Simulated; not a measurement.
```cif
data_structure
_symmetry_space_group_name_H-M 'P 1'
_symmetry_Int_Tables_number 1
_cell_length_a 4.8135
_cell_length_b 4.8135
_cell_length_c 3.2054
_cell_angle_alpha 90.000
_cell_angle_beta 90.000
_cell_angle_gamma 90.000
_cell_volume 74.27
loop_
_atom_site_label
_atom_site_type_symbol
_atom_site_fract_x
_atom_site_fract_y
_atom_site_fract_z
_atom_site_occupancy
Hf1 Hf 0.00000 0.00000 0.00000 1
Hf2 Hf 0.50000 0.50000 0.50000 1
O1 O 0.19496 0.80504 0.50000 1
O2 O 0.30504 0.30504 0.00000 1
O3 O 0.69496 0.69496 0.00000 1
O4 O 0.80504 0.19496 0.50000 1
```

Space group P4_2/mnm; the calculation finds a residual pressure of about 9 GPa at this fixed cell. This isn't the usual form at ambient conditions. The cell comes from a database of computed structures, not from a measurement.

All numbers below come from DFT PBE, scalar-relativistic, plane waves, PAW.

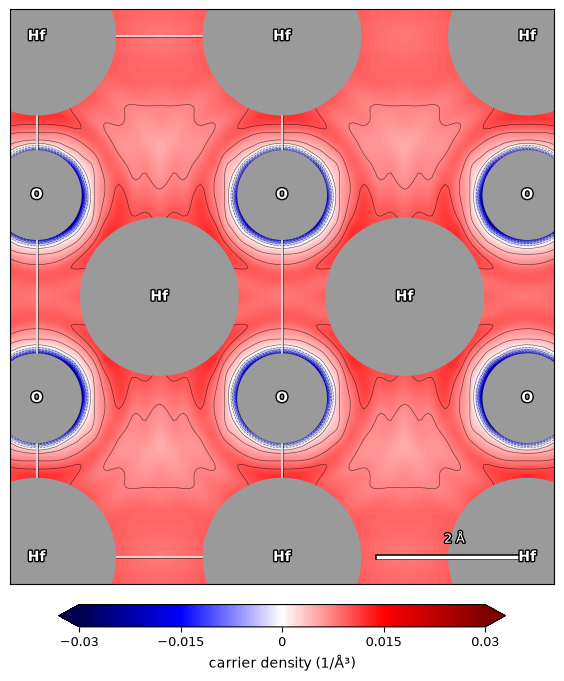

HfO$_{2}$. Where the hole sits when 0.5 electron is taken from the 6-atom cell of the calculation (uniform compensating background, atoms fixed); the change of density for each carrier, counted positive where the carrier is: a map on the (11̄0) plane of the conventional cell, with grey discs over the atomic cores. Cores are masked to 1.0 Å (Hf) and 0.6 Å (O).

The plotted fields are those of the smooth pseudo-waves, so they aren't physical inside the PAW spheres.

> Describe the change of density.

Summed over atomic cells sized by the Bader volumes, the hole divides as O about 85 % and Hf about 15 %; the most favoured element is O, which fills 75 % of the volume. Over the whole cell, outside the cores, it is densest at the edge of the masked core of O. The counter-flow of charge adds up to under 0.1 e for each carrier. These are shares of the net change, screening included; the states that take the carrier can be more concentrated. This is very heavy doping, far beyond the dilute limit.

Time and hardware: of two timed runs behind this (inputs of 6 atoms), the shorter took 38 s of wall time and the longer 45 s, on 2 threads of Intel Xeon Platinum 8259CL (Skylake/Cascade Lake). Launch command: `dft run input.yaml --threads 2 --pin off --max-ram 4096MiB --backend cpu --events-out ev --progress --plain --runs-dir out`. The hosts were shared, and the program was a development build.
